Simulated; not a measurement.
Consider NbSi2.

Input file:

```
crystal:
  lattice:
    - [-1.5638429787, 1.5638429787, 3.8416780174]
    - [1.5638429787, -1.5638429787, 3.8416780174]
    - [1.5638429787, 1.5638429787, -3.8416780174]
  atoms:
    - { symbol: Si, position: [0.333, 0.333, 0.0] }
    - { symbol: Si, position: [0.667, 0.667, 0.0] }
    - { symbol: Nb, position: [0.0, 0.0, 0.0] }
basis:
  ecutwfc: 420
kpoints:
  mp_grid: { grid: [18, 18, 18] }
hamiltonian:
  xc: pbesol
scf:
  occupations: { method: gaussian, width: 0.1 }
output:
  forces: true
  stress: true
  eigenvalues: true
  populations: true
  write_density: true
  write_potential: true
  elf: true
  volumetric_format: npy
```

Launched as:

```sh
dft run input.yaml --threads 1 --pin off --max-ram 1331MiB --backend cpu --events-out ev --progress --plain --runs-dir out
```

Below, planes, directions and counts refer to the conventional cell (a = 3.13 Å, b = 3.13 Å, c = 7.68 Å, α = 90.00°, β = 90.00°, γ = 90.00°).

Space group I4/mmm; changed on purpose from its base cell (Mo replaced by Nb, lengths x 1.016, strained and moved within the space group); not relaxed (largest force 0.4 eV/Å); computed pressure about 37 GPa in this cell; computed without spin polarisation.

Theory: DFT PBEsol, scalar-relativistic, plane waves, PAW.

What will maps of the valence pseudo-density and electron localisation function show?

Answer. Si–Si (2.57 Å): the density is about 0.37 e/Å³ at the midpoint; the ELF peaks at about 0.55 in the valence shell of Si, 1.0 Å from its nucleus, and is about 0.50 at the midpoint.
Nb–Si (2.56 Å): the density is about 0.44 e/Å³ at the midpoint; the ELF peaks at about 0.75 in the valence shell of Si, 0.9 Å from its nucleus, and is about 0.40 at the midpoint.

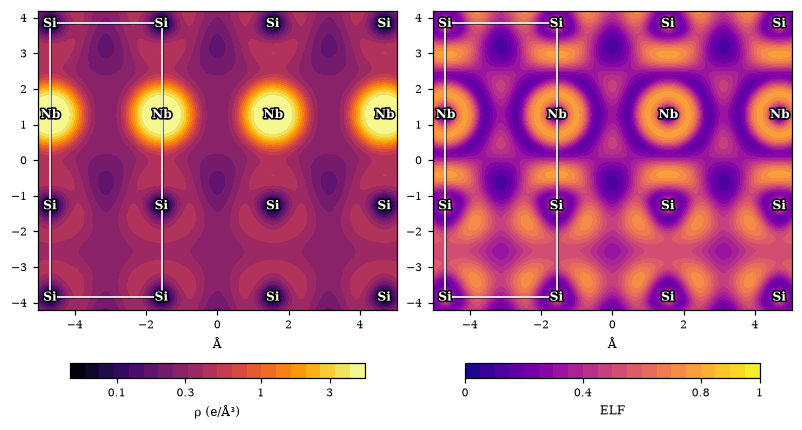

Computed valence pseudo-density and electron localisation function on the (100) plane of the conventional cell, in this order. 

In a PAW calculation such maps are meaningful between the atoms, not at the nuclei.

Cost: the PBEsol single point behind this (3 atoms in its input) took 41 s (wall time) on one thread (processor not recorded). The program was a development build.
